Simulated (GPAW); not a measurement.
System: cubic perovskite-type BaTiO₃, space group Pm-3m, 5 atoms in the cell.

```cif
data_structure
_symmetry_space_group_name_H-M 'P 1'
_symmetry_Int_Tables_number 1
_cell_length_a 4.0060
_cell_length_b 4.0060
_cell_length_c 4.0060
_cell_angle_alpha 90.000
_cell_angle_beta 90.000
_cell_angle_gamma 90.000
_cell_volume 64.29
loop_
_atom_site_label
_atom_site_type_symbol
_atom_site_fract_x
_atom_site_fract_y
_atom_site_fract_z
_atom_site_occupancy
Ba1 Ba 0.50000 0.50000 0.50000 1
Ti1 Ti 0.00000 0.00000 0.00000 1
O1 O 0.00000 0.00000 0.50000 1
O2 O 0.00000 0.50000 0.00000 1
O3 O 0.50000 0.00000 0.00000 1
```

Computed with GPAW 26.7.0: LDA, the program's PAW data sets (release 1.2.1) made for this functional, spin-orbit coupling, no magnetisation, 6×6×6 k mesh, 800 eV cutoff, Fermi-Dirac smearing of 0.05 eV.

What does the calculation give for the electronic structure? The path is Γ–X–M–Γ–R–X|M–R.

The bands leave a gap. The gap along this path is 1.67 eV and indirect, from the valence-band top at R to the conduction-band bottom at Γ; the smallest direct gap is 1.76 eV, at Γ. At Γ the top valence band lies only 0.08 eV lower. The top valence band spans 1.0 eV and the lowest conduction band 2.5 eV. The direct gaps are 2.54 eV at X, 1.76 eV at Γ and 4.15 eV at R.

Spin-orbit coupling was added after a scalar SCF, so levels and gaps hold it while energy, forces, pressure and moments don't. This program's spin-orbit splittings come out too wide for heavy elements. LDA, GGA and most meta-GGA functionals understate gaps. The cell is at −8 GPa in this functional. BaTiO3 is cubic only at high temperature; at room temperature it is distorted.

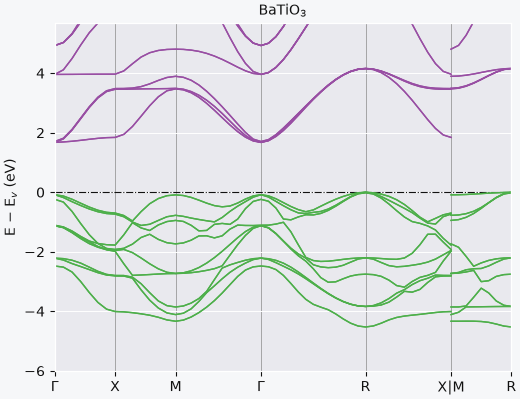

Band structure. Energies are counted from the top of the valence band.

Time and hardware: the LDA band structure behind this (5 atoms in its input) needed 3.8 min of wall time on one thread of Arm Neoverse N1. The host was shared with other jobs, which can slow a run.
